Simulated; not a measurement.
## A series of single points on TaN

System: TaN (4 atoms in the cell).
Method: DFT PBEsol, scalar-relativistic, plane waves, PAW, no spin polarisation.

The 7 runs differ only in the geometry, by a shift of atoms along one path in a fixed cell. The shift s is measured from run 4: Ta2 moves along the Cartesian direction (1.00, 0.00, 0.00), and Ta1, N3 and N4 with it in fixed proportion. The structure derives from an entry of the Crystallography Open Database.

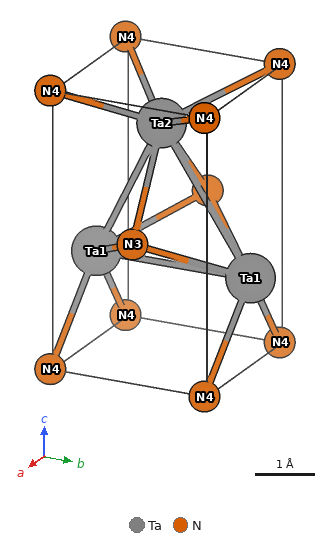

Figure 1. The structure of run 4 (ball-and-stick view of the cell of the calculation, seen at an oblique angle; atoms are numbered from 1 in the order of the input). An atom can appear more than once, as a periodic image.

### Input of run 4
```yaml
crystal:
  lattice:
    - [0.0, 0.0, 2.8707276426]
    - [2.9239890448, 0.0, 0.0]
    - [0.0, 5.0644975863, 0.0]
  atoms:
    - { symbol: Ta, position: [0.5, 0.0384748364, 0.3333333333] }
    - { symbol: Ta, position: [0.5, 0.4615251636, 0.8333333333] }
    - { symbol: "N", position: [0.0, 0.5165737136, 0.5] }
    - { symbol: "N", position: [0.0, -0.0165737136, 0.0] }
basis:
  ecutwfc: 420
kpoints:
  mp_grid: { grid: [20, 20, 12] }
hamiltonian:
  xc: pbesol
scf:
  occupations: { method: gaussian, width: 0.15 }
output:
  forces: true
  stress: true
  eigenvalues: true
```

Command:
```bash
dft run input.yaml --threads 2 --pin off --max-ram 5120MiB --backend cpu --events-out ev --progress --plain --runs-dir out
```

Run 6 differs from it as follows:
```diff
-    - { symbol: Ta, position: [0.5, 0.0384748364, 0.3333333333] }
-    - { symbol: Ta, position: [0.5, 0.4615251636, 0.8333333333] }
-    - { symbol: "N", position: [0.0, 0.5165737136, 0.5] }
-    - { symbol: "N", position: [0.0, -0.0165737136, 0.0] }
+    - { symbol: Ta, position: [0.5, 0.0128249455, 0.3333333333] }
+    - { symbol: Ta, position: [0.5, 0.4871750545, 0.8333333333] }
+    - { symbol: "N", position: [0.0, 0.5055245712, 0.5] }
+    - { symbol: "N", position: [0.0, -0.0055245712, 0.0] }
```

### Results, with one run withheld

| run | shift s of Ta2 (Å) | free energy per atom, from the lowest run given (meV) | pressure (GPa) | force along the path (eV/Å) |
| --- | --- | --- | --- | --- |
| 1 | −0.1500 | 315.73 | 8.29 | 9.736 |
| 2 | −0.1125 | 229.05 | 6.33 | 8.718 |
| 3 | −0.0750 | 152.75 | 4.55 | 7.526 |
| 4 | 0.0000 | 37.19 | 1.72 | 4.726 |
| 5 | 0.0375 | 0.00 | 0.78 | 3.197 |
| 6 | 0.0750 | ? | ? | ? |
| 7 | 0.2625 | 88.40 | 2.99 | −6.182 |

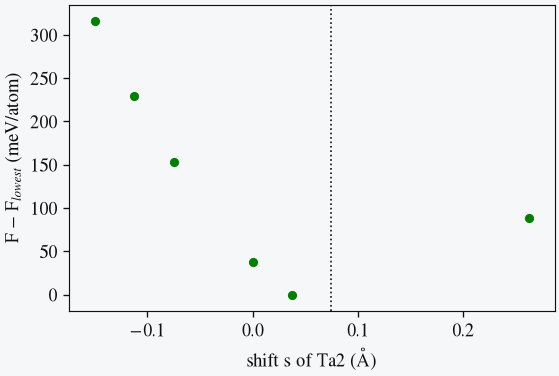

Figure 2. Free energy per atom of the runs given; the dotted line marks run 6.

Fit the runs given and predict run 6.

A cubic polynomial in the coordinate, fitted to the 6 runs given, misses them by at most 0.44 meV per atom. With x = s + 0.0063, it reads F = 45.329 − 1251.6 x + 4692.9 x² + 2082 x³ (meV per atom). At run 6 it gives −24.29 meV per atom, and the run itself gives −22.58. The slope of the fit gives a force −dF/ds of 1.789 eV/Å along the path (summed over the atoms that move), and the printed forces give 1.613 eV/Å. The fit has its minimum at s = 0.1169 Å. The fit misses that run by 1.71 meV per atom.

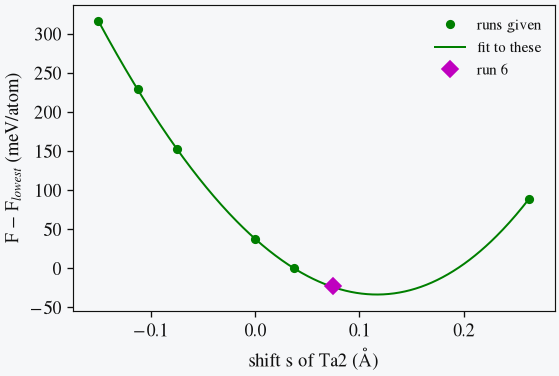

Figure 3. The fit and the withheld run.

### Output, shortened to warnings, some set-up lines, iterations and results (run 6)
```
Basis set: ecut = 420 eV, 829 PW (Γ), exchange–correlation on 40×40×72 points (8 copies of the dense FFT grid, shifted against one another)
Symmetry: 4 space group operations
k-points: 847 of 4800 (time reversal used)
Initial density: superposition of atomic densities (neutral atoms: chi_scale 0, normalization atom), corrected by the library's trained network
[...]
SCF iter   1: F=—  HF=-20375.285301 eV  |F-HF|=—  |Δ(HF+E_count)|=         —  Δρ=1.76e-2  dr2=1.26e-1  ethr=1.77e-3  ⟨swp⟩=5.0  Hψ=81198  notcnv=0
SCF iter   2: F=—  HF=-20375.258448 eV  |F-HF|=—  |Δ(HF+E_count)|=   2.69e-2  Δρ=4.88e-3  dr2=5.00e-3  ethr=3.51e-4  ⟨swp⟩=1.8  Hψ=28262  notcnv=0
SCF iter   3: F=—  HF=-20375.258242 eV  |F-HF|=—  |Δ(HF+E_count)|=   2.06e-4  Δρ=2.48e-3  dr2=1.36e-3  ethr=1.39e-5  ⟨swp⟩=1.8  Hψ=21177  notcnv=0
SCF iter   4: F=—  HF=-20375.258147 eV  |F-HF|=—  |Δ(HF+E_count)|=   9.50e-5  Δρ=3.37e-4  dr2=3.54e-5  ethr=3.77e-6  ⟨swp⟩=2.4  Hψ=24966  notcnv=0
SCF iter   5: F=—  HF=-20375.258226 eV  |F-HF|=—  |Δ(HF+E_count)|=   7.89e-5  Δρ=8.25e-5  dr2=2.53e-6  ethr=9.83e-8  ⟨swp⟩=2.0  Hψ=26042  notcnv=0
SCF iter   6: F=-20375.258225 eV  HF=-20375.258225 eV  |F-HF|=1.16e-8  |Δ(HF+E_count)|=   3.73e-7  Δρ=1.10e-5  dr2=5.36e-8  ethr=2.78e-10  ⟨swp⟩=4.1  Hψ=86421  notcnv=0
SCF 1 converged in 6 iterations: F = -20375.258225 eV  dr2 = 5.36e-8
SCF converged after 6 iterations
Free energy (F): -20375.258225 eV
Harris-Foulkes:  -20375.258225 eV  (|F-HF|=1.16e-8)
Internal energy: -20375.256677 eV  (E = F + TS)
E sigma→0 (E₀):  -20375.257451 eV
Entropy (-TS):   -0.001548 eV (-0.387 meV/atom)
Fermi energy:    20.366618 eV
--- Per-component energies (eV) ---
  E_band       = -98.288257
  E_kinetic    = 999.993994
  E_local      = -1191.279896  (includes V_loc(G=0)·N_el)
  E_nonlocal   = 125.427638
  E_hartree    = 401.036709
  E_xc         = -556.491546
  E_vxc        = -564.223045  (∫ρ·V_xc dr)
  E_paw        = -16791.005584  (= ΣΔE_a)
  E_vpaw       = -270.277029  (= ΣTr[D̂ρ^β])
  E_aug_tail   = 0.000362  (compensation charges beyond the density's cutoff)
  E_ewald      = -3363.421844
  E_core_change = 0.483491  (= ΣΔE_core)
  E_smearing   = -0.001548  (= −TS)
  E_closure    = 0.000000  (closes the sum)
  Σ components = -20375.258225   (vs F -20375.258225, Δ=0.00e0)
--- Forces (eV/Å), atoms counted from 1 ---
  atom   1  Ta    -0.79563371     0.00022513     0.00000000
  atom   2  Ta     0.79563371     0.00022513     0.00000000
  atom   3  N     -0.02548093    -0.00022482     0.00000000
  atom   4  N      0.02548093    -0.00022482     0.00000000
  max |Σ_I F_I| component: 6.32e-7 eV/Å
--- Stress (GPa, compression-positive) ---
       -0.039937       0.000000       0.000000
        0.000000       0.544138       0.000000
        0.000000       0.000000       0.088553
  P = ⅓ Tr σ = 0.1976 GPa (1.976 kbar)
```

Notes: Spin–orbit coupling is left out, which matters for Ta.

Cost: 7 timed runs behind this (PBEsol single point; inputs of 4 atoms) took 20 to 28 s of wall time each (median 21 s), on 2 threads of AMD EPYC 7R43 (Zen 3). The hosts were shared with other jobs. The program was a development build.
